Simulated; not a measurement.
## Run report: C$_{8}$N, geometry relaxation (part 4 of 4)

Continued. System: C$_{8}$N (slab, 9 atoms in the cell). Method: DFT PBEsol, scalar-relativistic, plane waves, PAW, spin-polarised; cutoff 420 eV, 12×12×1 k-mesh, Gaussian smearing of 0.05 eV, collinear spins. The structure derives from an entry of the Crystallography Open Database. The input holds or restrains some coordinates. It belongs to a series of runs on one base structure; here: N over the place (0/4, 2/4) of the surface cell, its height relaxed.

Geometry of the input (Å; fractional positions):
```
2.4988  0.0000  0.0000
-1.2494  2.1640  0.0000
0.0000  0.0000  25.7639
C  0.3333  0.6667  0.3299
C  0.6667  0.3333  0.3502
C  0.6667  0.3333  0.4107
C  0.3333  0.6667  0.4310
C  0.3333  0.6667  0.5398
C  0.6667  0.3333  0.5404
C  0.6667  0.3333  0.6885
C  0.3333  0.6667  0.6885
N  0.3333  1.1667  0.7390
```

### Output, continued
```
--- Per-component energies (eV) ---
  E_band       = -280.789795
  E_kinetic    = 842.123851
  E_local      = -24472.914126  (includes V_loc(G=0)·N_el)
  E_nonlocal   = 263.857409
  E_hartree    = 11851.343248
  E_xc         = -437.768143
  E_vxc        = -546.044933  (∫ρ·V_xc dr)
  E_paw        = -882.534627  (= ΣΔE_a)
  E_vpaw       = -70.292499  (= ΣTr[D̂ρ^β])
  E_aug_tail   = 0.000132  (compensation charges beyond the density's cutoff)
  E_efield     = 0.001518  (sawtooth field / dipole correction)
  E_vefield    = -0.209592  (∫n·V_field dr)
  E_ewald      = 10493.369595
  E_core_change = 0.196903  (= ΣΔE_core)
  E_smearing   = -0.001291  (= −TS)
  E_closure    = -0.000000  (closes the sum)
  Σ components = -2342.325532   (vs F -2342.325532, Δ=0.00e0)
--- Forces (eV/Å), atoms counted from 1 ---
  atom   1  C      0.00003732     0.00002155     4.00288818
  atom   2  C     -0.00007986    -0.00004610    -5.60497773
  atom   3  C     -0.00006265    -0.00003617     5.49736583
  atom   4  C      0.00020325     0.00011735    -3.96707248
  atom   5  C     -0.00004537    -0.00002619     0.06545925
  atom   6  C      0.00166369     0.00096053     0.01924007
  atom   7  C     -1.01678781    -0.58704271     0.63557220
  atom   8  C     -0.69146057    -0.39921495    -0.65017796
  atom   9  N      1.70653110     0.98526619     0.00170992
  max |Σ_I F_I| component: 7.26e-6 eV/Å
--- Band table (eV; the first three rows and the last of 86) ---
  k-point 0 ↑: bands = ["-21.0388", "-19.3511", "-18.1830", "-16.1077", "-13.4187", "-9.0746", "-6.4650", "-5.6327", "-3.7260", "-3.3225", "-2.0149", "-2.0148", "-1.7190", "-0.8627", "-0.8627", "0.8565", "0.8565", "2.3515", "2.5868", "2.7615", "3.1142", "6.3379", "6.5660", "7.6835", "7.7854", "7.7854", "7.9887", "8.0504", "8.7361"]
  k-point 1 ↑: bands = ["-20.8754", "-19.1791", "-18.0225", "-15.9446", "-13.2786", "-8.9183", "-6.2832", "-5.5008", "-4.4309", "-3.6480", "-2.6585", "-2.3425", "-1.7409", "-1.5690", "-1.2073", "0.1484", "0.5282", "2.1856", "2.5725", "2.6901", "3.0632", "6.6012", "6.7649", "7.7486", "7.9467", "8.2093", "8.2776", "8.3810", "9.0328"]
  k-point 2 ↑: bands = ["-20.3882", "-18.6653", "-17.5427", "-15.4568", "-12.8781", "-8.4666", "-6.1366", "-5.7485", "-5.0973", "-4.4176", "-4.2730", "-3.6900", "-3.1107", "-2.0012", "-1.7980", "-0.9636", "-0.2338", "1.3553", "1.9778", "2.6198", "3.4382", "7.1706", "7.2741", "7.7519", "8.3936", "8.6441", "8.9766", "9.0467", "9.4274"]
  k-point 42 ↓: bands = ["-16.6770", "-14.1509", "-13.4994", "-13.0483", "-12.2377", "-11.9581", "-11.0131", "-9.6347", "-9.5529", "-6.9256", "-5.2738", "-5.2719", "-4.2021", "-4.1243", "-2.3918", "-1.5432", "-1.3590", "-0.3992", "1.6564", "2.2325", "2.8021", "3.0654", "4.3370", "6.7767", "7.9650", "8.5395", "9.1396", "9.3588", "10.9414"]
--- Relaxed structure (6 steps of the walk, 6 accepted, 0 SCFs on fresh bases) ---
  F+E_penalty+E_count = -2342.32553150 eV   max|allowed force component| = 1.710e-3 eV/Å
  atoms:
    - { symbol: C, position: [0.3333333332999999, 0.6666666666499999, 0.3299194014999999] }
    - { symbol: C, position: [0.6666666666999999, 0.3333333333499999, 0.3502041955999999] }
    - { symbol: C, position: [0.6666666666999999, 0.3333333333499999, 0.4106688375999999] }
    - { symbol: C, position: [0.3333333332999999, 0.6666666666499999, 0.43095363179999985] }
    - { symbol: C, position: [0.3333333332999999, 0.6666666666499999, 0.5397810203999999] }
    - { symbol: C, position: [0.6666666666999999, 0.3333333333499999, 0.5403661501999998] }
    - { symbol: C, position: [0.6666666666999999, 0.3333333333499999, 0.6885463835999998] }
    - { symbol: C, position: [0.3333333332999999, 0.6666666666499999, 0.6885498351999999] }
    - { symbol: N, position: [0.33333333329999987, 1.1666666666499999, 0.7455558999148382] }
--- Löwdin populations: 9 sites ---
  site symbol       q [e]    m [muB]
     0      C      3.9459    -0.6603
     1      C      4.0004     0.1038
     2      C      4.0007    -0.1042
     3      C      3.9770     0.6117
     4      C      3.9622    -0.0381
     5      C      3.9688     0.0744
     6      C      3.8697     0.0025
     7      C      3.8330    -0.0025
     8      N      5.1605     0.0994
  spilling = 0.007615 (of n_electrons = 37.000000)
```

### File populations.tsv
```
# site	symbol	l	j	q_up	q_dn
# orbitals = lowdin
# n_electrons = 37.000000
# spilling = 0.007615
0	C	0_2S	-	0.484128	0.581407
0	C	1_2P	-	1.158639	1.721690
1	C	0_2S	-	0.489668	0.469628
1	C	1_2P	-	1.562470	1.478673
2	C	0_2S	-	0.469373	0.490097
2	C	1_2P	-	1.478871	1.562338
3	C	0_2S	-	0.579292	0.488673
3	C	1_2P	-	1.715042	1.194001
4	C	0_2S	-	0.459097	0.461505
4	C	1_2P	-	1.502965	1.538649
5	C	0_2S	-	0.460874	0.457234
5	C	1_2P	-	1.560772	1.489967
6	C	0_2S	-	0.447954	0.447106
6	C	1_2P	-	1.488158	1.486457
7	C	0_2S	-	0.453802	0.453865
7	C	1_2P	-	1.461453	1.463892
8	N	0_2S	-	0.936690	0.934921
8	N	1_2P	-	1.693277	1.595635
```

### Trajectory as extended XYZ (Å, eV, eV/Å), 6 frames, from step=1 to step=6
```
9
Lattice="2.4988 0.0000 0.0000 -1.2494 2.1640 0.0000 0.0000 0.0000 25.7639" Properties=species:S:1:pos:R:3:forces:R:3 step=1 energy=-2342.10649
C     0.0000    1.4427    8.5000    0.0000   0.0000   3.9996
C     1.2494    0.7213    9.0226   -0.0001  -0.0001  -5.6041
C     1.2494    0.7213   10.5804   -0.0001   0.0000   5.4981
C     0.0000    1.4427   11.1030    0.0003   0.0002  -3.9611
C     0.0000    1.4427   13.9068   -0.0008  -0.0005   0.0581
C     1.2494    0.7213   13.9219    0.0022   0.0012   0.0190
C     1.2494    0.7213   17.7396   -0.3135  -0.1810  -0.8776
C     0.0000    1.4427   17.7397   -1.3874  -0.8010  -1.6847
N    -0.6247    2.5247   19.0397    1.6994   0.9812   2.5527
9
Lattice="2.4988 0.0000 0.0000 -1.2494 2.1640 0.0000 0.0000 0.0000 25.7639" Properties=species:S:1:pos:R:3:forces:R:3 step=2 energy=-2342.20716
C     0.0000    1.4427    8.5000    0.0001   0.0000   4.0001
C     1.2494    0.7213    9.0226   -0.0001  -0.0001  -5.6032
C     1.2494    0.7213   10.5804   -0.0001  -0.0001   5.4973
C     0.0000    1.4427   11.1030    0.0003   0.0002  -3.9613
C     0.0000    1.4427   13.9068   -0.0003  -0.0002   0.0587
C     1.2494    0.7213   13.9219    0.0018   0.0011   0.0192
C     1.2494    0.7213   17.7396   -0.5839  -0.3371  -0.5895
C     0.0000    1.4427   17.7397   -1.1770  -0.6796  -1.5147
N    -0.6247    2.5247   19.0811    1.7592   1.0157   2.0939
9
Lattice="2.4988 0.0000 0.0000 -1.2494 2.1640 0.0000 0.0000 0.0000 25.7639" Properties=species:S:1:pos:R:3:forces:R:3 step=3 energy=-2342.29765
C     0.0000    1.4427    8.5000    0.0000   0.0000   4.0056
C     1.2494    0.7213    9.0226   -0.0001   0.0000  -5.6067
C     1.2494    0.7213   10.5804   -0.0001   0.0000   5.4978
C     0.0000    1.4427   11.1030    0.0002   0.0001  -3.9704
C     0.0000    1.4427   13.9068    0.0003   0.0001   0.0711
C     1.2494    0.7213   13.9219    0.0014   0.0008   0.0213
C     1.2494    0.7213   17.7396   -1.1126  -0.6424   1.0527
C     0.0000    1.4427   17.7397   -0.5063  -0.2923  -0.3277
N    -0.6247    2.5247   19.2762    1.6173   0.9337  -0.7413
9
Lattice="2.4988 0.0000 0.0000 -1.2494 2.1640 0.0000 0.0000 0.0000 25.7639" Properties=species:S:1:pos:R:3:forces:R:3 step=4 energy=-2342.32550
C     0.0000    1.4427    8.5000    0.0000   0.0000   4.0039
C     1.2494    0.7213    9.0226   -0.0001   0.0000  -5.6058
C     1.2494    0.7213   10.5804   -0.0001   0.0000   5.4975
C     0.0000    1.4427   11.1030    0.0002   0.0001  -3.9667
C     0.0000    1.4427   13.9068    0.0000   0.0000   0.0653
C     1.2494    0.7213   13.9219    0.0017   0.0010   0.0193
C     1.2494    0.7213   17.7396   -1.0232  -0.5907   0.6522
C     0.0000    1.4427   17.7397   -0.6831  -0.3944  -0.6364
N    -0.6247    2.5247   19.2108    1.7045   0.9841  -0.0286
9
Lattice="2.4988 0.0000 0.0000 -1.2494 2.1640 0.0000 0.0000 0.0000 25.7639" Properties=species:S:1:pos:R:3:forces:R:3 step=5 energy=-2342.32550
C     0.0000    1.4427    8.5000    0.0000   0.0000   4.0030
C     1.2494    0.7213    9.0226   -0.0001   0.0000  -5.6050
C     1.2494    0.7213   10.5804   -0.0001   0.0000   5.4973
C     0.0000    1.4427   11.1030    0.0002   0.0001  -3.9672
C     0.0000    1.4427   13.9068    0.0000   0.0000   0.0656
C     1.2494    0.7213   13.9219    0.0017   0.0010   0.0192
C     1.2494    0.7213   17.7396   -1.0231  -0.5907   0.6522
C     0.0000    1.4427   17.7397   -0.6831  -0.3944  -0.6364
N    -0.6247    2.5247   19.2108    1.7045   0.9841  -0.0288
9
Lattice="2.4988 0.0000 0.0000 -1.2494 2.1640 0.0000 0.0000 0.0000 25.7639" Properties=species:S:1:pos:R:3:forces:R:3 step=6 energy=-2342.32553
C     0.0000    1.4427    8.5000    0.0000   0.0000   4.0029
C     1.2494    0.7213    9.0226   -0.0001   0.0000  -5.6050
C     1.2494    0.7213   10.5804   -0.0001   0.0000   5.4974
C     0.0000    1.4427   11.1030    0.0002   0.0001  -3.9671
C     0.0000    1.4427   13.9068    0.0000   0.0000   0.0655
C     1.2494    0.7213   13.9219    0.0017   0.0010   0.0192
C     1.2494    0.7213   17.7396   -1.0168  -0.5870   0.6356
C     0.0000    1.4427   17.7397   -0.6915  -0.3992  -0.6502
N    -0.6247    2.5247   19.2084    1.7065   0.9853   0.0017
```

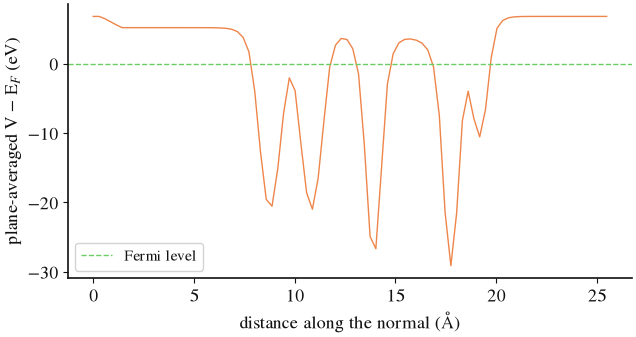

Fig. 1: Plane average of the electrostatic potential energy of an electron across the cell, from the Fermi level. The vacuum level lies 6.80 eV above the Fermi level on the upper side and 5.19 eV on the lower.

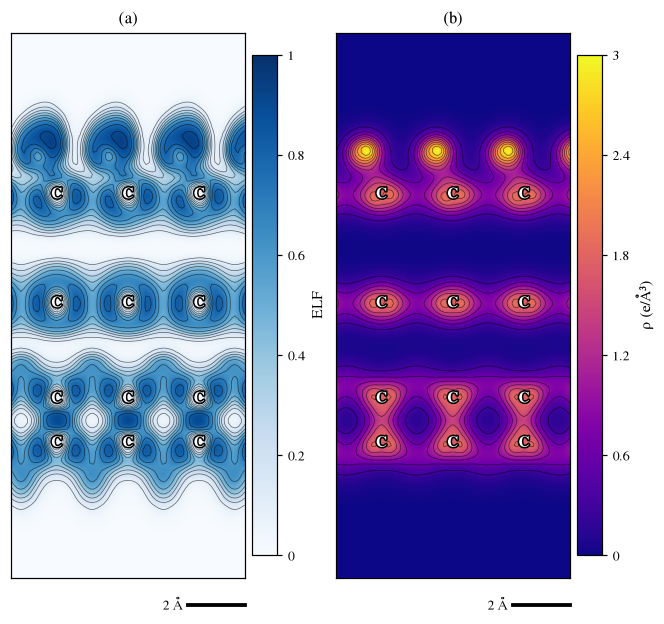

Fig. 2: (a) electron localisation function; (b) valence charge density (pseudo) on the (010) plane of the calculation cell, a cut from vacuum to vacuum. The density dies away to nearly zero in the vacuum. The plotted fields are those of the smooth pseudo-waves, so they aren't physical inside the PAW spheres.

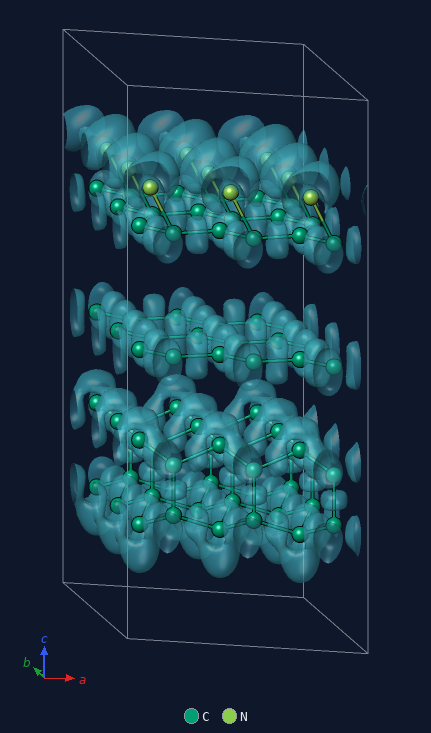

Fig. 3: Isosurface of the electron localisation function at 0.75 (cyan), seen slightly off an axis. Only the valence region is drawn (cores and ρ < 0.01 e/Å³ removed). Sticks mark near contacts. Values along some short contacts: C–C (1.44 Å): the ELF peaks at about 0.95 between the atoms (a shared electron pair).

### Key numbers

- outcome: converged under the restraints of the input
- electrons treated: 37
- free energy: −2342.3255 eV
- work function, top face: 6.80 eV
- work function, bottom face: 5.19 eV
- Fermi energy: 1.352 eV
- gap on the k-point mesh: none (metallic)
- net moment of the cell: 0.09 μB
- integrated absolute moment: 1.46 μB
- final volume: 139.32 Å³
- work function (upper face): 6.80 eV
- largest force (length of the vector) at the end, held atoms and coordinates included: 5.605 eV/Å
- wall time: 79 s (CPU time 2.6 min)
- peak memory: 0.62 GiB

Notes on the run: the exchange-correlation potential is rough where the density is thin.

Hardware: 2 threads of AMD EPYC 9R45 (Zen 5). The host was shared with other jobs. The program was a development build.
